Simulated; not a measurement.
Phonon calculation, with input and output: Cu2O

Cu2O (Pn-3m, 6 atoms in the cell), computed with DFT, PBE, plane waves, PAW, no spin polarisation.

The structure derives from a Materials Project entry. It belongs to a series of runs on one base structure; here: dielectric tensors at the zone centre. Figures and captions count atoms from 1; the log counts them from 0 in places.

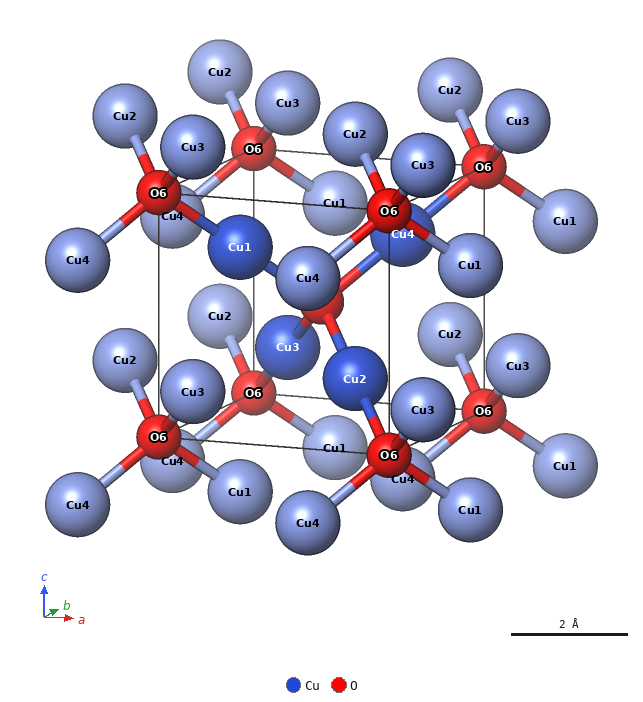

**Figure 1.** The structure (ball-and-stick view of the cell of the calculation, seen slightly off an axis; neighbours outside the cell are drawn fainter; atoms are numbered from 1 in the order of the input). Near neighbours in the crystal (not all of them lie inside the picture): Cu has 2 O at 1.86 Å; O has 4 Cu at 1.86 Å.

Summary

```csv
quantity,value
outcome,converged
space group (tolerance 0.01 Å),Pn-3m (224)
electrons treated,88
free energy,−27632.9906 eV
Fermi energy,10.537 eV
gap on the k-point mesh,0.48 eV
"ε∞ (xx, yy, zz)","8.93, 8.93, 8.93"
hardware,"4 threads of Intel Xeon @ 2.70GHz, 189 GiB of memory available, shared host"
wall time,89 s (CPU time 5.1 min)
peak memory,1.5 GiB
```

Notes

Settings noted for this run: dielectric tensors at the zone centre. These settings are looser than, or depart from, a standard set-up, so the numbers are not reference values for this system. The program warns: the k-point mesh is coarse for the field response.

Input file
```yaml
crystal:
  lattice:
    - [4.2982238188, 0.0, 0.0]
    - [0.0, 4.2982238188, 0.0]
    - [0.0, 0.0, 4.2982238188]
  atoms:
    - { symbol: Cu, position: [0.25, 0.25, 0.75] }
    - { symbol: Cu, position: [0.75, 0.25, 0.25] }
    - { symbol: Cu, position: [0.25, 0.75, 0.25] }
    - { symbol: Cu, position: [0.75, 0.75, 0.75] }
    - { symbol: O, position: [0.5, 0.5, 0.5] }
    - { symbol: O, position: [0.0, 0.0, 0.0] }
basis:
  ecutwfc: 420
kpoints:
  mp_grid: { grid: [6, 6, 6] }
hamiltonian:
  xc: pbe
scf:
  occupations: { method: fixed }
output: {}
phonons:
  method: dfpt
  dielectric: true
  rigid_motions: translations
```

Launched with:
```bash
dft run input.yaml --threads 4 --pin off --max-ram 8192MiB --backend cpu --events-out ev --progress --plain --runs-dir out
```

What the program printed
```
Engine: dft, x86_64-unknown-linux-gnu
Pseudopotentials: kind: paw
Pseudopotential: Cu, paw, valence charge 19, recommended cutoff 420 eV (normal), Cu.paw
Pseudopotential: O, paw, valence charge 6, recommended cutoff 420 eV (normal), O.paw
Functional definition: PBE
  parameter kappa = 0.804
  parameter beta = 0.06672455060314922
  exchange = pbe_x(kappa = kappa, mu = beta*pi^2/3)
  correlation = pbe_c(beta = beta)
Crystal: 6 atoms, lattice volume = 79.409 Å³
Basis set: ecut = 420 eV, 1551 PW (Γ), exchange–correlation on 60×60×60 points (8 copies of the dense FFT grid, shifted against one another)
Bands: 53, of which v1, the nominal top of the filled ones, is band 44 counted from 1 (43 counted from 0)
Symmetry: 48 space group operations
k-points: 68 of 216 (irreducible under 2 space group operations, time reversal used)
Non-local potential: Cu, projectors of the file, l = 0: 3, l = 1: 2, l = 2: 3, l = 3: 1
Non-local potential: O, projectors of the file, l = 0: 2, l = 1: 2, l = 2: 1
PAW form: soft (Blöchl's): semilocal exchange-correlation on the pseudo side does not see the compensation charge
PAW one-centre angular grid: Cu, 590 points (default); XC on 64 Gauss nodes
PAW one-centre angular grid: O, 110 points (default); XC on 64 Gauss nodes
Initial density: superposition of atomic densities (neutral atoms: chi_scale 0, normalization atom), corrected by the library's trained network
Initial wavefunctions: pseudopotential atomic-orbital guess
Functional: x = pbe(κ = 0.804, μ = 0.2195149727645171), c = pbe(β = 0.06672455060314922)
SCF iter   1: F=—  HF=-27632.989953 eV  |F-HF|=—  |Δ(HF+E_count)|=         —  Δρ=1.64e-3  dr2=1.01e-3  ethr=1.77e-3  ⟨swp⟩=4.8  Hψ=11636  notcnv=0  defer=446
preconditioner: auto → Resta (q_TF=auto, 2.775 Å⁻¹)  ε∞=11.0  [insulator: Δε(μ)=0.478 eV  Ē_g=9.838 eV  n_scr=26 (ndim 8)  ℏωp=31.2 eV  f_vac=0.024  ε∞_Penn≈11.0]
SCF iter   2: F=—  HF=-27632.990405 eV  |F-HF|=—  |Δ(HF+E_count)|=   4.52e-4  Δρ=6.74e-4  dr2=1.96e-4  ethr=1.15e-6  ⟨swp⟩=3.1  Hψ=6928  notcnv=0  defer=466
SCF iter   3: F=—  HF=-27632.990583 eV  |F-HF|=—  |Δ(HF+E_count)|=   1.78e-4  Δρ=8.15e-4  dr2=3.03e-4  ethr=2.23e-7  ⟨swp⟩=2.0  Hψ=6519  notcnv=0  defer=464
SCF iter   4: F=—  HF=-27632.990591 eV  |F-HF|=—  |Δ(HF+E_count)|=   7.96e-6  Δρ=1.52e-4  dr2=1.30e-5  ethr=2.23e-7  ⟨swp⟩=2.0  Hψ=4809  notcnv=0  defer=258
SCF iter   5: F=—  HF=-27632.990594 eV  |F-HF|=—  |Δ(HF+E_count)|=   3.07e-6  Δρ=1.32e-4  dr2=1.20e-5  ethr=1.47e-8  ⟨swp⟩=2.0  Hψ=5292  notcnv=0  defer=216
SCF iter   6: F=—  HF=-27632.990598 eV  |F-HF|=—  |Δ(HF+E_count)|=   3.36e-6  Δρ=4.64e-5  dr2=1.37e-6  ethr=1.36e-8  ⟨swp⟩=2.0  Hψ=5160  notcnv=0  defer=216
SCF iter   7: F=—  HF=-27632.990593 eV  |F-HF|=—  |Δ(HF+E_count)|=   4.33e-6  Δρ=1.71e-5  dr2=1.16e-7  ethr=1.56e-9  ⟨swp⟩=2.1  Hψ=4676  notcnv=0  defer=216
SCF iter   8: F=—  HF=-27632.990593 eV  |F-HF|=—  |Δ(HF+E_count)|=   8.68e-8  Δρ=1.01e-5  dr2=4.33e-8  ethr=1.32e-10  ⟨swp⟩=2.0  Hψ=4800  notcnv=0  defer=216
SCF iter   9: F=—  HF=-27632.990593 eV  |F-HF|=—  |Δ(HF+E_count)|=   2.84e-9  Δρ=2.34e-6  dr2=2.63e-9  ethr=4.92e-11  ⟨swp⟩=2.2  Hψ=5018  notcnv=0  defer=216
SCF iter  10: F=-27632.990593 eV  HF=-27632.990593 eV  |F-HF|=7.28e-12  |Δ(HF+E_count)|=  3.64e-11  Δρ=3.06e-7  dr2=6.90e-11  ethr=1.00e-12  ⟨swp⟩=9.9  Hψ=21529  notcnv=0
SCF 1 converged in 10 iterations: F = -27632.990593 eV  dr2 = 6.90e-11
  greatest PAW one-centre occupation: 1.000 electrons in one spin orbital (limit 2), on the Cu atom at site 2 (counted from 0), in its partial waves of l = 0
DFPT response loops at Γ: preconditioner auto → Resta (q_TF=auto, 2.775 Å⁻¹)  ε∞=11.2 (no band partly filled); β = 1.00, the filter's whole step (`scf.mixing.beta` (0.50) is not read by the response loops at its default; to damp them type it under 1.00, their step now; it binds the ground state too); Broyden in place of MSR1
── the response to a field inside a basis, on 10×10×10 k-points: an SCF that follows is theirs, and a resumed run solves both again ──
Bands: 45, of which v1, the nominal top of the filled ones, is band 44 counted from 1 (43 counted from 0)
k-points: 35
Initial density: handed on by an earlier stage of this run
Initial wavefunctions: pseudopotential atomic-orbital guess (no wavefunctions were taken with the density)
Eigensolver: Dense (35 Hₖ)
SCF iter   1: F=—  HF=-27632.891907 eV  |F-HF|=—  |Δ(HF+E_count)|=         —  Δρ=4.14e-4  dr2=3.41e-5  ethr=1.00e-1
preconditioner: auto → Resta (q_TF=auto, 2.775 Å⁻¹)  ε∞=29.5  [insulator: Δε(μ)=0.511 eV  Ē_g=5.844 eV  n_scr=26 (ndim 8)  ℏωp=31.2 eV  f_vac=0.024  ε∞_Penn≈29.5]
SCF iter   2: F=—  HF=-27632.891927 eV  |F-HF|=—  |Δ(HF+E_count)|=   1.99e-5  Δρ=3.97e-4  dr2=6.53e-5  ethr=3.87e-8
SCF iter   3: F=—  HF=-27632.891936 eV  |F-HF|=—  |Δ(HF+E_count)|=   8.52e-6  Δρ=2.28e-4  dr2=1.85e-5  ethr=3.87e-8
SCF iter   4: F=—  HF=-27632.891928 eV  |F-HF|=—  |Δ(HF+E_count)|=   8.01e-6  Δρ=3.22e-5  dr2=5.42e-7  ethr=2.11e-8
SCF iter   5: F=—  HF=-27632.891928 eV  |F-HF|=—  |Δ(HF+E_count)|=   4.46e-7  Δρ=2.90e-5  dr2=5.18e-7  ethr=6.15e-10
SCF iter   6: F=-27632.891928 eV  HF=-27632.891928 eV  |F-HF|=2.25e-8  |Δ(HF+E_count)|=   1.70e-7  Δρ=9.00e-6  dr2=6.44e-8  ethr=5.89e-10
SCF 1 converged in 6 iterations: F = -27632.891928 eV  dr2 = 6.44e-8
DFPT response loops at Γ: preconditioner auto → Resta (q_TF=auto, 2.775 Å⁻¹)  ε∞=10.8 (no band partly filled); β = 1.00, the filter's whole step (`scf.mixing.beta` (0.50) is not read by the response loops at its default; to damp them type it under 1.00, their step now; it binds the ground state too); Broyden in place of MSR1
WARN: field response: ε∞ stands inside a basis, on 10×10×10 points; the force constants stand on the 6×6×6 k-mesh, whose period is 8.91 times the interband length at k = (0.0000, 0.0000, 0.0000), direct gap 0.476 eV, under 14: take them and everything formed from them as unconverged, and compare with a denser kpoints.mp_grid
SCF converged after 10 iterations
Free energy (F): -27632.990593 eV
Harris-Foulkes:  -27632.990593 eV  (|F-HF|=7.28e-12)
Internal energy: -27632.990593 eV  (E = F + TS)
E sigma→0 (E₀):  -27632.990593 eV
Fermi energy:    10.536724 eV
--- Per-component energies (eV) ---
  E_band       = -1861.836620
  E_kinetic    = 1543.083875
  E_local      = -19926.137930  (includes V_loc(G=0)·N_el)
  E_nonlocal   = 1677.279726
  E_hartree    = 8694.687530
  E_xc         = -497.800142
  E_vxc        = -639.829662  (∫ρ·V_xc dr)
  E_paw        = -6982.790776  (= ΣΔE_a)
  E_vpaw       = -1905.612029  (= ΣTr[D̂ρ^β])
  E_aug_tail   = 0.005532  (compensation charges beyond the density's cutoff)
  E_ewald      = -12141.318409
  E_smearing   = -0.000000  (= −TS)
  E_closure    = 0.000000  (closes the sum)
  Σ components = -27632.990593   (vs F -27632.990593, Δ=0.00e0)
--- Band table (eV; the first three rows and the last of 68) ---
  k-point 0: bands = ["-101.4415", "-101.4402", "-101.4402", "-101.4402", "-58.9933", "-58.9808", "-58.9808", "-58.9808", "-58.7639", "-58.7639", "-58.7571", "-58.7571", "-58.7571", "-58.7541", "-58.7541", "-58.7541", "-9.4505", "-8.7514", "3.4725", "3.4725", "3.4725", "5.8053", "5.8351", "5.8351", "5.8351", "7.6427", "7.6427", "7.7650", "7.7650", "7.7650", "8.6081", "8.6081", "8.7163", "8.7163", "8.7163", "8.8515", "8.8515", "8.8515", "9.0435", "9.0435", "9.0435", "10.5367", "10.5367", "10.5367", "11.0126", "11.8412", "11.8412", "18.2865", "18.2865", "18.2865", "19.7310", "19.7310", "19.7310"]
  k-point 1: bands = ["-101.4414", "-101.4403", "-101.4402", "-101.4402", "-58.9925", "-58.9817", "-58.9808", "-58.9808", "-58.7634", "-58.7632", "-58.7576", "-58.7570", "-58.7570", "-58.7548", "-58.7543", "-58.7543", "-9.4029", "-8.7971", "3.5379", "3.5719", "3.5719", "5.2529", "5.5875", "5.5875", "6.2580", "7.6899", "7.7661", "7.7934", "7.9476", "7.9476", "8.5963", "8.6268", "8.6596", "8.7517", "8.7517", "8.7645", "8.9055", "8.9055", "8.9152", "9.0204", "9.0204", "9.7275", "10.4712", "10.4712", "11.2510", "12.2627", "12.6910", "17.8404", "18.1613", "18.1613", "18.4381", "19.1651", "19.1651"]
  k-point 2: bands = ["-101.4411", "-101.4405", "-101.4402", "-101.4402", "-58.9902", "-58.9840", "-58.9808", "-58.9808", "-58.7622", "-58.7615", "-58.7588", "-58.7566", "-58.7566", "-58.7566", "-58.7546", "-58.7546", "-9.2732", "-8.9230", "3.7445", "3.8385", "3.8385", "4.6348", "5.0964", "5.0964", "6.7082", "7.6738", "7.8346", "8.0550", "8.2548", "8.2548", "8.4230", "8.4875", "8.5686", "8.6784", "8.7054", "8.7054", "8.8256", "8.8792", "8.9492", "8.9492", "9.1871", "9.1871", "10.2959", "10.2959", "11.9000", "13.2358", "13.3130", "16.5080", "17.9091", "17.9091", "18.0625", "18.4259", "18.4259"]
  k-point 67: bands = ["-101.4407", "-101.4405", "-101.4405", "-101.4405", "-58.9938", "-58.9807", "-58.9807", "-58.9807", "-58.7632", "-58.7632", "-58.7632", "-58.7545", "-58.7545", "-58.7543", "-58.7543", "-58.7543", "-9.2824", "-8.8240", "3.5606", "3.5606", "3.5606", "4.9869", "4.9869", "4.9869", "7.4321", "7.4321", "7.4321", "8.1216", "8.1216", "8.3429", "8.3429", "8.3429", "8.6747", "8.6747", "8.6747", "8.8629", "8.8629", "8.8629", "8.9922", "8.9922", "9.5762", "9.9899", "9.9899", "9.9899", "13.0025", "13.0025", "13.0025", "15.3172", "15.3172", "15.3172", "17.5321", "17.9355", "24.2341"]
--- Phonons (Γ-DFPT): 2 representative perturbations + reference, on 68 of 216 k-points (Σ response iterations 8) ---
  k mesh reduced under 2 symmetry operations, with k and −k counted as one. Each operation leaves every solved perturbation unchanged. A smaller set is not considered because the run solves the response to a homogeneous field
  ASR residual: 8.600e-5 → 0.000e0 eV/Å²; symmetrization residual: 1.344e-6 eV/Å²
  ASR residual per site (eV/Å²): 8.60e-5 8.60e-5 8.60e-5 8.60e-5 3.41e-5 3.41e-5
  Γ frequencies (cm⁻¹): 0.00 0.00 0.00 71.27 71.27 71.27 85.93 85.93 146.05 146.05 146.05 336.67 496.13 496.13 496.13 608.10 608.10 608.10
  ε∞ (high-frequency dielectric tensor):
        8.929299     0.000000     0.000000
        0.000000     8.929299     0.000000
        0.000000     0.000000     8.929299
  ε⁰ (static dielectric tensor: ions relaxed, cell fixed):
        9.751518     0.000000    -0.000000
        0.000000     9.751518    -0.000000
       -0.000000    -0.000000     9.751518
  ε⁰ − ε∞ (ionic part):
        0.822220     0.000000    -0.000000
        0.000000     0.822220    -0.000000
       -0.000000    -0.000000     0.822220
  softest optical mode at Γ: 71.27 cm⁻¹; the repairs (sum rule, projections) moved no ω² at Γ by more than (1.02 cm⁻¹)²
  Born effective charges Z* (e; rows j = field, columns β = displacement):
    site 0:
         0.81424    0.42616   -0.42616
         0.42616    0.81424   -0.42616
        -0.42616   -0.42616    0.81424
    site 1:
         0.81424   -0.42616   -0.42616
        -0.42616    0.81424    0.42616
        -0.42616    0.42616    0.81424
    site 2:
         0.81424   -0.42616    0.42616
        -0.42616    0.81424   -0.42616
         0.42616   -0.42616    0.81424
    site 3:
         0.81424    0.42616    0.42616
         0.42616    0.81424    0.42616
         0.42616    0.42616    0.81424
    site 4:
        -1.62848   -0.00000    0.00000
        -0.00000   -1.62848    0.00000
         0.00000    0.00000   -1.62848
    site 5:
        -1.62848   -0.00000    0.00000
        -0.00000   -1.62848    0.00000
         0.00000   -0.00000   -1.62848
  Z* charge neutrality: 5.382e-3 e pre-enforcement
  solved inside a basis spanned on kpoints, on 10×10×10 k-points transformed towards the longest dipole: ε∞ is read to err by 2.8e-2, Z* by 2.1e-2 e (field_mesh: kpoints solves on kpoints); Z* is corrected for what the basis lacks
  optical modes at Γ without the LO–TO term, one row a degenerate level:
      ω (cm⁻¹)  modes    IR ((D/Å)²/amu)
         71.27      3             0.0000
         85.93      2             0.0000
        146.05      3             0.4006
        336.67      1             0.0000
        496.13      3             0.0000
        608.10      3            27.0150
  optical modes at Γ + LO–TO along q̂ = [1.0000, 0.0000, 0.0000]:
      ω (cm⁻¹)  modes    IR ((D/Å)²/amu)
         71.27      3             0.0000
         85.93      2             0.0000
        146.05      2             0.2671
        147.32      1             0.1149
        336.67      1             0.0000
        496.13      3             0.0000
        608.10      2            18.0100
        630.00      1             9.0236
  optical modes at Γ + LO–TO along q̂ = [0.0000, 1.0000, 0.0000]:
      ω (cm⁻¹)  modes    IR ((D/Å)²/amu)
         71.27      3             0.0000
         85.93      2             0.0000
        146.05      2             0.2671
        147.32      1             0.1149
        336.67      1             0.0000
        496.13      3             0.0000
        608.10      2            18.0100
        630.00      1             9.0236
  optical modes at Γ + LO–TO along q̂ = [0.0000, 0.0000, 1.0000]:
      ω (cm⁻¹)  modes    IR ((D/Å)²/amu)
         71.27      3             0.0000
         85.93      2             0.0000
        146.05      2             0.2671
        147.32      1             0.1149
        336.67      1             0.0000
        496.13      3             0.0000
        608.10      2            18.0100
        630.00      1             9.0236
```
